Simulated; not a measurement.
**NbN: geometry relaxation**

NbN (2 atoms in the cell), computed with DFT PBEsol, scalar-relativistic, plane waves, PAW, no spin polarisation.

The structure derives from an entry of the Crystallography Open Database.

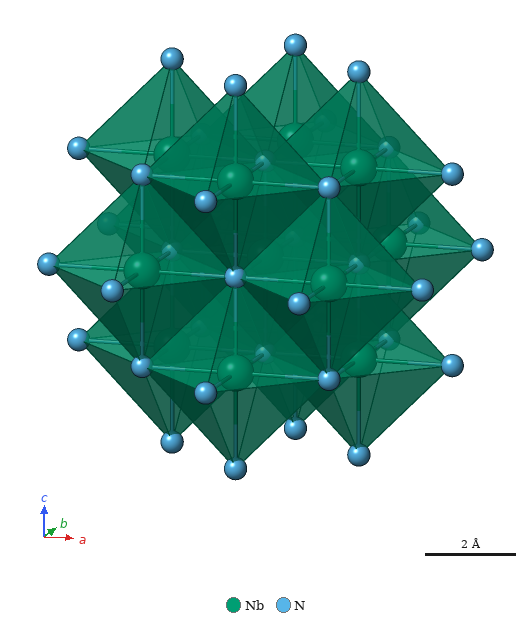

Figure 1. The input geometry (polyhedral view of the cell 4 times as large as that of the calculation, set on its symmetry axes, seen slightly off an axis; polyhedra are completed across the faces of the cell). An atom can appear more than once, as a periodic image.

## Results in brief

| quantity | value |
| --- | --- |
| outcome | converged |
| space group (tolerance 0.01 Å) | Fm-3m (225) |
| electrons treated | 18 |
| free energy | −4876.2503 eV |
| Fermi energy | 20.672 eV |
| gap on the k-point mesh | none (metallic) |
| pressure | −0.03 GPa |
| final volume | 21.01 Å³ |
| largest force (length of the vector) at the end | under 0.001 eV/Å |
| final cell | a = 3.097 Å, b = 3.097 Å, c = 3.097 Å, α = 60.00°, β = 60.00°, γ = 60.00° |
| hardware | 2 threads of Arm Neoverse N1, 24 GiB of memory available, shared host |
| wall time | 12 s (CPU time 23 s) |
| peak memory | 0.34 GiB |

## The input
```yaml
crystal:
  lattice:
    - [0.0, 2.1945, 2.1945]
    - [2.1945, 0.0, 2.1945]
    - [2.1945, 2.1945, 0.0]
  atoms:
    - { symbol: Nb, position: [0.5, 0.5, 0.5] }
    - { symbol: "N", position: [0.0, 0.0, 0.0] }
basis:
  ecutwfc: 420
kpoints:
  mp_grid: { grid: [16, 16, 16] }
hamiltonian:
  xc: pbesol
scf:
  occupations: { method: gaussian, width: 0.1 }
output:
  forces: true
  stress: true
  eigenvalues: true
  write_density: true
  write_potential: true
  elf: true
  volumetric_format: npy
relax:
  adjacent_minimum: "off"
  f_tol: 0.005
  max_steps: 80
  cell: { stress_tol: 0.05 }
```

Run as:
```bash
dft run input.yaml --threads 2 --pin off --max-ram 5120MiB --backend cpu --events-out ev --progress --plain --runs-dir out
```

## The program's output
```
Engine: dft, aarch64-unknown-linux-gnu
Pseudopotentials: kind: paw
Pseudopotential: Nb, paw, valence charge 13, recommended cutoff 420 eV (normal), Nb.paw
Pseudopotential: N, paw, valence charge 5, recommended cutoff 420 eV (normal), N.paw
Functional definition: PBEsol
  exchange = pbesol_x
  correlation = pbesol_c
Crystal: 2 atoms, lattice volume = 21.137 Å³
Basis set: ecut = 420 eV, 411 PW (Γ), exchange–correlation on 48×48×48 points (8 copies of the dense FFT grid, shifted against one another)
Bands: 13, of which v1, the nominal top of the filled ones, is band 9 counted from 1 (8 counted from 0)
Symmetry: 48 space group operations
Space group: Fm-3m (ITA 225), of the structure as read, at distance tolerance 2.8e-5 Å
k-points: 145 of 4096
Non-local potential: Nb, projectors of the file, l = 0: 3, l = 1: 2, l = 2: 2, l = 3: 1
Non-local potential: N, projectors of the file, l = 0: 2, l = 1: 2, l = 2: 1
PAW form: soft (Blöchl's): semilocal exchange-correlation on the pseudo side does not see the compensation charge
PAW frozen core: Nb, regenerated for the run's functional, and the local potential with it (the file was generated under x = pbe(κ = 0.804, μ = 0.2195149727645171), c = pbe(β = 0.06672455060314922))
PAW frozen core: N, regenerated for the run's functional, and the local potential with it (the file was generated under x = pbe(κ = 0.804, μ = 0.2195149727645171), c = pbe(β = 0.06672455060314922))
PAW one-centre angular grid: Nb, 590 points (default); XC on 64 Gauss nodes
PAW one-centre angular grid: N, 110 points (default); XC on 64 Gauss nodes
Initial density: superposition of atomic densities (neutral atoms: chi_scale 0, normalization atom), corrected by the library's trained network
Initial wavefunctions: pseudopotential atomic-orbital guess
Functional: x = pbesol(κ = 0.804, μ = 0.12345679012345678), c = pbesol(β = 0.046)
SCF iter   1: F=—  HF=-4876.256611 eV  |F-HF|=—  |Δ(HF+E_count)|=         —  Δρ=1.16e-2  dr2=2.72e-2  ethr=1.77e-3  ⟨swp⟩=5.1  Hψ=21886  notcnv=0  defer=16
automatic band count: the SCF goes on with 17 bands, as 13 were too few: the levels above may hold too much charge
preconditioner: auto → none  [metal: Δε(μ)=0.016 eV  Ē_g=14.985 eV  σ=0.100 eV  W_gap=0.09  n_scr=8 (ndim 8)  ℏωp=25.5 eV  f_vac=0.000  D(μ)=1.28/eV (n_scr^D=14)  sad-step TF]
SCF iter   2: F=—  HF=-4876.252489 eV  |F-HF|=—  |Δ(HF+E_count)|=   4.12e-3  Δρ=7.44e-3  dr2=1.23e-2  ethr=1.51e-4  ⟨swp⟩=1.0  Hψ=3625  notcnv=0  defer=17
SCF iter   3: F=—  HF=-4876.249563 eV  |F-HF|=—  |Δ(HF+E_count)|=   2.93e-3  Δρ=7.80e-4  dr2=7.40e-5  ethr=6.82e-5  ⟨swp⟩=2.1  Hψ=2558  notcnv=0  defer=18
SCF iter   4: F=—  HF=-4876.249537 eV  |F-HF|=—  |Δ(HF+E_count)|=   2.53e-5  Δρ=1.25e-4  dr2=2.84e-6  ethr=4.11e-7  ⟨swp⟩=2.2  Hψ=3333  notcnv=0  defer=18
iter 5 did not close the SCF: its close was put off for the readings that it lacked (scf_convergence_deferred on its scf_iter line)
SCF iter   5: F=-4876.249537 eV  HF=-4876.249537 eV  |F-HF|=1.81e-8  |Δ(HF+E_count)|=   3.81e-7  Δρ=1.38e-5  dr2=2.58e-8  ethr=1.58e-8  ⟨swp⟩=2.2  Hψ=2551  notcnv=0  defer=18
SCF iter   6: F=-4876.249537 eV  HF=-4876.249537 eV  |F-HF|=8.19e-11  |Δ(HF+E_count)|=   6.15e-9  Δρ=1.14e-6  dr2=5.03e-11  ethr=1.44e-10  ⟨swp⟩=8.2  Hψ=14197  notcnv=0
SCF 1 converged in 6 iterations: F = -4876.249537 eV  dr2 = 5.03e-11
  greatest PAW one-centre occupation: 0.998 electrons in one spin orbital (limit 2), on the Nb atom at site 0 (counted from 0), in its partial waves of l = 0
relax step   1: F+E_penalty+E_count = -4876.24953703 eV  Δ(F+E_penalty+E_count) = +0.000e0 eV  max|allowed force component| = 2.183e-29 eV/Å  Δτ_max = 0.0000 Å  P = -1.945 GPa  Ω = 21.137 Å³  (6 SCF iters, dr2 threshold 1.00e-7 eV, accepted)
Crystal: 2 atoms, lattice volume = 20.972 Å³
Bands: 17, of which v1, the nominal top of the filled ones, is band 9 counted from 1 (8 counted from 0)
Initial density: handed on by an earlier stage of this run
Initial wavefunctions: those handed on with the density
iter 1 solved again at ethr=3.84e-6 eV; its pass at ethr=3.10e-3 eV (dr2=6.91e-4 eV) is discarded
SCF iter   1: F=—  HF=-4876.250804 eV  |F-HF|=—  |Δ(HF+E_count)|=         —  Δρ=1.73e-3  dr2=6.67e-4  ethr=3.84e-6  ⟨swp⟩=1.6  Hψ=12481  notcnv=0
preconditioner: auto → none  [metal: Δε(μ)=0.013 eV  Ē_g=15.122 eV  σ=0.100 eV  W_gap=0.07  n_scr=8 (ndim 8)  ℏωp=25.6 eV  f_vac=0.000  D(μ)=1.23/eV (n_scr^D=14)]
SCF iter   2: F=—  HF=-4876.250682 eV  |F-HF|=—  |Δ(HF+E_count)|=   1.23e-4  Δρ=7.37e-4  dr2=1.37e-4  ethr=3.71e-6  ⟨swp⟩=1.0  Hψ=2465  notcnv=0
SCF iter   3: F=—  HF=-4876.250651 eV  |F-HF|=—  |Δ(HF+E_count)|=   3.04e-5  Δρ=8.21e-5  dr2=9.04e-7  ethr=7.60e-7  ⟨swp⟩=1.1  Hψ=2536  notcnv=0
iter 4 did not close the SCF: its close was put off for the readings that it lacked (scf_convergence_deferred on its scf_iter line)
SCF iter   4: F=-4876.250651 eV  HF=-4876.250651 eV  |F-HF|=8.80e-9  |Δ(HF+E_count)|=   4.20e-8  Δρ=1.35e-5  dr2=2.30e-8  ethr=5.02e-9  ⟨swp⟩=2.4  Hψ=3254  notcnv=0
iter 5 did not close the SCF: its close was put off for the readings that it lacked (scf_convergence_deferred on its scf_iter line)
SCF iter   5: F=-4876.250651 eV  HF=-4876.250651 eV  |F-HF|=7.37e-11  |Δ(HF+E_count)|=  6.71e-10  Δρ=1.34e-6  dr2=6.84e-11  ethr=1.28e-10  ⟨swp⟩=2.5  Hψ=3775  notcnv=0
SCF iter   6: F=-4876.250651 eV  HF=-4876.250651 eV  |F-HF|=9.09e-13  |Δ(HF+E_count)|=  8.09e-11  Δρ=8.24e-8  dr2=6.53e-13  ethr=1.00e-12  ⟨swp⟩=4.0  Hψ=8916  notcnv=0
SCF 2 converged in 6 iterations: F = -4876.250651 eV  dr2 = 6.53e-13
relax step   2: F+E_penalty+E_count = -4876.25065114 eV  Δ(F+E_penalty+E_count) = -1.114e-3 eV  max|allowed force component| = 4.575e-29 eV/Å  Δτ_max = 0.0000 Å  P = +0.672 GPa  Ω = 20.972 Å³  energy of the carried Pulay correction = +4.509e-4 eV  (6 SCF iters, dr2 threshold 2.00e-7 eV, accepted)
Crystal: 2 atoms, lattice volume = 21.014 Å³
iter 1 solved again at ethr=2.57e-7 eV; its pass at ethr=3.10e-3 eV (dr2=4.63e-5 eV) is discarded
SCF iter   1: F=—  HF=-4876.250634 eV  |F-HF|=—  |Δ(HF+E_count)|=         —  Δρ=4.48e-4  dr2=4.46e-5  ethr=2.57e-7  ⟨swp⟩=1.0  Hψ=11862  notcnv=0
preconditioner: auto → none  [metal: Δε(μ)=0.011 eV  Ē_g=15.092 eV  σ=0.100 eV  W_gap=0.06  n_scr=8 (ndim 8)  ℏωp=25.6 eV  f_vac=0.000  D(μ)=1.24/eV (n_scr^D=14)]
SCF iter   2: F=—  HF=-4876.250625 eV  |F-HF|=—  |Δ(HF+E_count)|=   9.12e-6  Δρ=1.91e-4  dr2=9.18e-6  ethr=2.48e-7  ⟨swp⟩=1.0  Hψ=2465  notcnv=0
iter 3 did not close the SCF: its close was put off for the readings that it lacked (scf_convergence_deferred on its scf_iter line)
SCF iter   3: F=-4876.250623 eV  HF=-4876.250623 eV  |F-HF|=2.93e-8  |Δ(HF+E_count)|=   1.98e-6  Δρ=2.13e-5  dr2=6.16e-8  ethr=5.10e-8  ⟨swp⟩=1.1  Hψ=2530  notcnv=0
iter 4 did not close the SCF: its close was put off for the readings that it lacked (scf_convergence_deferred on its scf_iter line)
SCF iter   4: F=-4876.250623 eV  HF=-4876.250623 eV  |F-HF|=5.93e-10  |Δ(HF+E_count)|=   3.42e-9  Δρ=3.48e-6  dr2=1.55e-9  ethr=3.42e-10  ⟨swp⟩=2.4  Hψ=3210  notcnv=0
iter 5 did not close the SCF: its close was put off for the readings that it lacked (scf_convergence_deferred on its scf_iter line)
SCF iter   5: F=-4876.250623 eV  HF=-4876.250623 eV  |F-HF|=3.64e-12  |Δ(HF+E_count)|=  7.09e-11  Δρ=3.44e-7  dr2=4.52e-12  ethr=8.58e-12  ⟨swp⟩=2.6  Hψ=3781  notcnv=0
SCF iter   6: F=-4876.250623 eV  HF=-4876.250623 eV  |F-HF|=2.73e-12  |Δ(HF+E_count)|=  2.73e-12  Δρ=2.12e-8  dr2=4.11e-14  ethr=1.00e-12  ⟨swp⟩=3.2  Hψ=8202  notcnv=0
SCF 3 converged in 6 iterations: F = -4876.250623 eV  dr2 = 4.11e-14
relax step   3: F+E_penalty+E_count = -4876.25062289 eV  Δ(F+E_penalty+E_count) = +2.824e-5 eV  max|allowed force component| = 4.552e-30 eV/Å  Δτ_max = 0.0000 Å  P = -0.006 GPa  Ω = 21.014 Å³  energy of the carried Pulay correction = +3.354e-4 eV  (6 SCF iters, dr2 threshold 2.00e-7 eV, accepted)
Initial wavefunctions: pseudopotential atomic-orbital guess (no wavefunctions were taken with the density)
iter 1 solved again at ethr=5.02e-8 eV; its pass at ethr=3.10e-3 eV (dr2=9.04e-6 eV) is discarded
SCF iter   1: F=—  HF=-4876.250346 eV  |F-HF|=—  |Δ(HF+E_count)|=         —  Δρ=2.71e-5  dr2=2.66e-8  ethr=5.02e-8  ⟨swp⟩=3.0  Hψ=17914  notcnv=0
preconditioner: auto → none  [metal: Δε(μ)=0.010 eV  Ē_g=15.094 eV  σ=0.100 eV  W_gap=0.06  n_scr=8 (ndim 8)  ℏωp=25.6 eV  f_vac=0.000  D(μ)=1.24/eV (n_scr^D=14)]
SCF iter   2: F=—  HF=-4876.250346 eV  |F-HF|=—  |Δ(HF+E_count)|=   2.48e-7  Δρ=1.25e-5  dr2=4.14e-9  ethr=1.48e-10  ⟨swp⟩=2.2  Hψ=3442  notcnv=0
SCF iter   3: F=—  HF=-4876.250346 eV  |F-HF|=—  |Δ(HF+E_count)|=   6.13e-9  Δρ=1.37e-6  dr2=5.52e-11  ethr=2.30e-11  ⟨swp⟩=2.0  Hψ=3079  notcnv=0
iter 4 did not close the SCF: its close was put off for the readings that it lacked (scf_convergence_deferred on its scf_iter line)
SCF iter   4: F=-4876.250346 eV  HF=-4876.250346 eV  |F-HF|=1.82e-12  |Δ(HF+E_count)|=  1.00e-10  Δρ=1.25e-7  dr2=1.92e-12  ethr=1.00e-12  ⟨swp⟩=1.1  Hψ=2561  notcnv=0
iter 5 did not close the SCF: its close was put off for the readings that it lacked (scf_convergence_deferred on its scf_iter line)
SCF iter   5: F=-4876.250346 eV  HF=-4876.250346 eV  |F-HF|=9.09e-13  |Δ(HF+E_count)|=  9.09e-13  Δρ=2.36e-8  dr2=5.11e-14  ethr=1.00e-12  ⟨swp⟩=1.0  Hψ=2465  notcnv=0
iter 6 did not close the SCF: its close was put off for the readings that it lacked (scf_convergence_deferred on its scf_iter line)
SCF iter   6: F=-4876.250346 eV  HF=-4876.250346 eV  |F-HF|=0.00e0  |Δ(HF+E_count)|=  9.09e-13  Δρ=3.26e-9  dr2=2.53e-15  ethr=1.00e-12  ⟨swp⟩=1.0  Hψ=2465  notcnv=0
iter 7 did not close the SCF: its close was put off for the readings that it lacked (scf_convergence_deferred on its scf_iter line)
SCF iter   7: F=-4876.250346 eV  HF=-4876.250346 eV  |F-HF|=1.82e-12  |Δ(HF+E_count)|=  9.09e-13  Δρ=8.15e-10  dr2=1.06e-16  ethr=1.00e-12  ⟨swp⟩=1.0  Hψ=2465  notcnv=0
SCF iter   8: F=-4876.250346 eV  HF=-4876.250346 eV  |F-HF|=9.09e-13  |Δ(HF+E_count)|=  9.09e-13  Δρ=1.15e-10  dr2=3.06e-18  ethr=1.00e-12  ⟨swp⟩=1.2  Hψ=5575  notcnv=0
SCF 4 converged in 8 iterations: F = -4876.250346 eV  dr2 = 3.06e-18
relax step   4: F+E_penalty+E_count = -4876.25034595 eV  Δ(F+E_penalty+E_count) = +2.769e-4 eV  max|allowed force component| = 7.921e-30 eV/Å  Δτ_max = 0.0000 Å  P = -0.030 GPa  Ω = 21.014 Å³  stress off target by 3.03e-2 GPa  SCF on the basis re-selected at this cell (its energy is not comparable with the rows above)  (8 SCF iters)
```

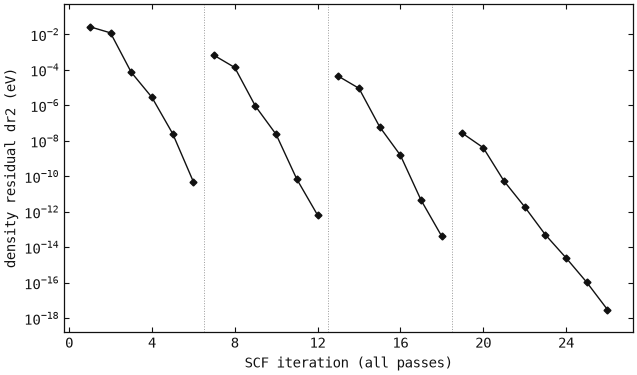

Figure 2. Convergence of the self-consistent field: density residual dr2 against the SCF iteration. The dotted lines part the SCF passes of the relaxation: geometry steps, rejected trials and re-solves on a re-selected basis. The passes take 6, 6, 6 and 8 iterations.

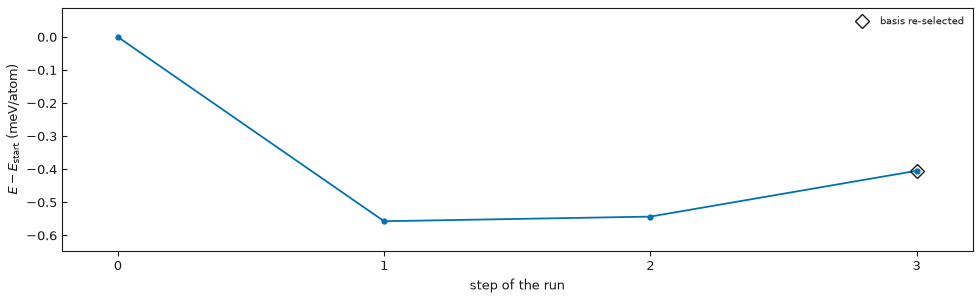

Figure 3. Progress of the relaxation, step by step (the first geometry is step 0 here and step 1 in the log). After 2 geometry steps the energy has fallen by 0.5 meV per atom. All forces vanish by symmetry, so only the cell relaxes. The pressure goes from −1.94 to −0.03 GPa. The atoms keep their places relative to the cell (all moves are under 0.005 Å). The volume changes by −0.6 %, with a = b = c 4.389 → 4.380 Å (−0.2 %). Distances before and after: Nb1–N2 2.195 → 2.190 Å. The space group stays Fm-3m (No. 225). A last SCF at the same geometry on a re-selected plane-wave basis shifts the energy by +0.1 meV per atom. (Atoms are counted from 1 in the order of the input.)

```
basis re-selected at this cell: Δ(F+E_penalty+E_count) = +2.769e-4 eV, ΔP = -0.024 GPa vs the last step (what re-selecting the basis moved, of the pressure what is left beyond the Pulay correction that the steps carried, after the strain that the cell walked since its last selection, with what the two solves' SCF thresholds leave and, on support functions, any second-order correction that the steps lacked; it is no measure of the basis error at this ecutwfc). This SCF's stress stands 3.03e-2 GPa from its target on what of the cell is left free (relax.cell.stress_tol is 5.00e-2 GPa) and its largest allowed force component is 7.92e-30 eV/Å (relax.f_tol is 5.00e-3 eV/Å): within both
SCF converged after 8 iterations
Free energy (F): -4876.250346 eV
Harris-Foulkes:  -4876.250346 eV  (|F-HF|=9.09e-13)
Internal energy: -4876.244157 eV  (E = F + TS)
E sigma→0 (E₀):  -4876.247251 eV
Entropy (-TS):   -0.006189 eV (-3.095 meV/atom)
Fermi energy:    20.671745 eV
--- Per-component energies (eV) ---
  E_band       = -8.284040
  E_kinetic    = 528.798803
  E_local      = -716.567406  (includes V_loc(G=0)·N_el)
  E_nonlocal   = 165.566616
  E_hartree    = 215.971201
  E_xc         = -235.788050
  E_vxc        = -290.946300  (∫ρ·V_xc dr)
  E_paw        = -3139.670295  (= ΣΔE_a)
  E_vpaw       = -127.078251  (= ΣTr[D̂ρ^β])
  E_aug_tail   = 0.000096  (compensation charges beyond the density's cutoff)
  E_ewald      = -1694.771931
  E_core_change = 0.216808  (= ΣΔE_core)
  E_smearing   = -0.006189  (= −TS)
  E_closure    = -0.000000  (closes the sum)
  Σ components = -4876.250346   (vs F -4876.250346, Δ=0.00e0)
--- Forces (eV/Å), atoms counted from 1 ---
  atom   1  Nb     0.00000000    -0.00000000    -0.00000000
  atom   2  N     -0.00000000     0.00000000     0.00000000
  max |Σ_I F_I| component: 1.36e-29 eV/Å
--- Stress (GPa, compression-positive) ---
       -0.030283      -0.000000      -0.000000
       -0.000000      -0.030283      -0.000000
       -0.000000       0.000000      -0.030283
  P = ⅓ Tr σ = -0.0303 GPa (-0.303 kbar)
--- Band table (eV; the first three rows and the last of 145) ---
  k-point 0: bands = ["-35.5928", "-11.2759", "-11.2759", "-11.2759", "3.0431", "17.3144", "17.3144", "17.3144", "18.6156", "18.6156", "18.6156", "20.5015", "20.5015", "23.9526", "29.9457", "43.5030", "43.5030"]
  k-point 1: bands = ["-35.5874", "-11.3220", "-11.2796", "-11.2796", "3.1320", "16.8263", "16.9371", "16.9371", "18.7689", "18.7689", "18.8847", "20.9185", "20.9185", "24.1884", "30.2100", "42.5562", "43.0008"]
  k-point 2: bands = ["-35.5719", "-11.4515", "-11.2900", "-11.2900", "3.3867", "15.8767", "16.2026", "16.2026", "19.1028", "19.1028", "19.2836", "21.8866", "21.8866", "24.8032", "30.9347", "40.8775", "41.6720"]
  k-point 144: bands = ["-35.4015", "-11.9160", "-11.9160", "-11.6754", "4.4163", "13.9089", "14.6037", "14.6037", "20.5610", "20.5610", "23.5559", "24.2130", "25.3041", "32.4838", "32.5741", "32.5741", "36.7567"]
--- Relaxed structure (3 steps of the walk, 3 accepted, 1 SCFs on fresh bases) ---
  F+E_penalty+E_count = -4876.25034595 eV   max|allowed force component| = 7.921e-30 eV/Å   (the final SCF, on the basis selected at the relaxed cell)
  cell:  # Å, volume = 21.0141 Å³
    - [6.114446439474709e-34, 2.1902482603579174, 2.1902482603579174]
    - [2.1902482603579174, 2.165533113980626e-34, 2.1902482603579174]
    - [2.1902482603579174, 2.1902482603579174, 7.260905146876216e-34]
  atoms:
    - { symbol: Nb, position: [0.5, 0.5, 0.5] }
    - { symbol: N, position: [-1.4855491757751243e-36, 1.3141396554920041e-36, 1.3141396554853526e-36] }
```

## Trajectory as extended XYZ (Å, eV, eV/Å), 4 frames, from step=1 to step=4
```
2
Lattice="0.0000 2.1945 2.1945 2.1945 0.0000 2.1945 2.1945 2.1945 0.0000" Properties=species:S:1:pos:R:3:forces:R:3 step=1 energy=-4876.24954 pressure_GPa=-1.94
Nb    2.1945    2.1945    2.1945    0.0000   0.0000   0.0000
N     0.0000    0.0000    0.0000    0.0000   0.0000   0.0000
2
Lattice="0.0000 2.1888 2.1888 2.1888 0.0000 2.1888 2.1888 2.1888 0.0000" Properties=species:S:1:pos:R:3:forces:R:3 step=2 energy=-4876.25065 pressure_GPa=0.67
Nb    2.1888    2.1888    2.1888    0.0000   0.0000   0.0000
N     0.0000    0.0000    0.0000    0.0000   0.0000   0.0000
2
Lattice="0.0000 2.1902 2.1902 2.1902 0.0000 2.1902 2.1902 2.1902 0.0000" Properties=species:S:1:pos:R:3:forces:R:3 step=3 energy=-4876.25062 pressure_GPa=-0.01
Nb    2.1902    2.1902    2.1902    0.0000   0.0000   0.0000
N     0.0000    0.0000    0.0000    0.0000   0.0000   0.0000
2
Lattice="0.0000 2.1902 2.1902 2.1902 0.0000 2.1902 2.1902 2.1902 0.0000" Properties=species:S:1:pos:R:3:forces:R:3 step=4 energy=-4876.25035 pressure_GPa=-0.03
Nb    2.1902    2.1902    2.1902    0.0000   0.0000   0.0000
N     0.0000    0.0000    0.0000    0.0000   0.0000   0.0000
```

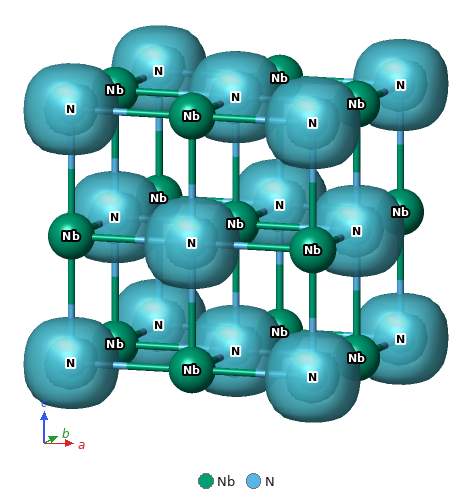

Figure 4. Isosurface of the electron localisation function at 0.7 (cyan), seen slightly off an axis. Only the valence region is drawn (cores and ρ < 0.01 e/Å³ removed). Sticks mark near contacts. The outline is the cell set on symmetry axes. Along the contacts the grid gives the following. Nb–N (2.19 Å): the ELF peaks at about 0.80 in the valence shell of N, 0.6 Å from its nucleus, and drops to about 0.15 between the two atoms; no shared pair; the contact is polar. The plotted fields are those of the smooth pseudo-waves, so they aren't physical inside the PAW spheres.

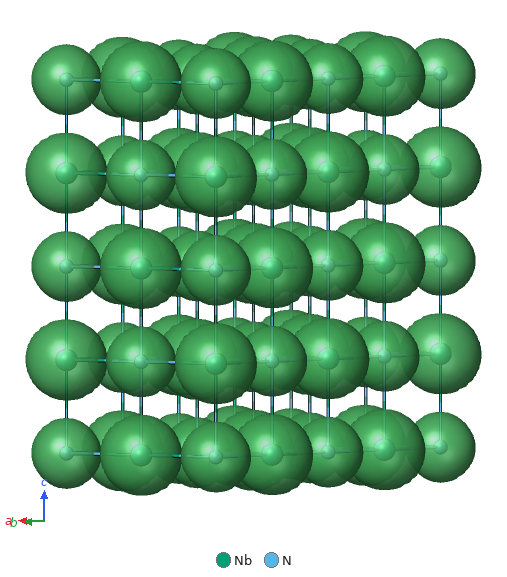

Figure 5. Isosurface of the valence charge density (pseudo) at 0.8 e/Å³ (green), seen at an oblique angle. Sticks mark near contacts. The outline is the cell set on symmetry axes. At this value the density breaks into separate islands; it holds about 70 % of the electrons treated as valence (semicore included). It is pinched off along the Nb–N (2.19 Å) contacts. On the grid the lowest density along these lines, outside the cores, is 0.55 e/Å³ (Nb–N, 2.19 Å).
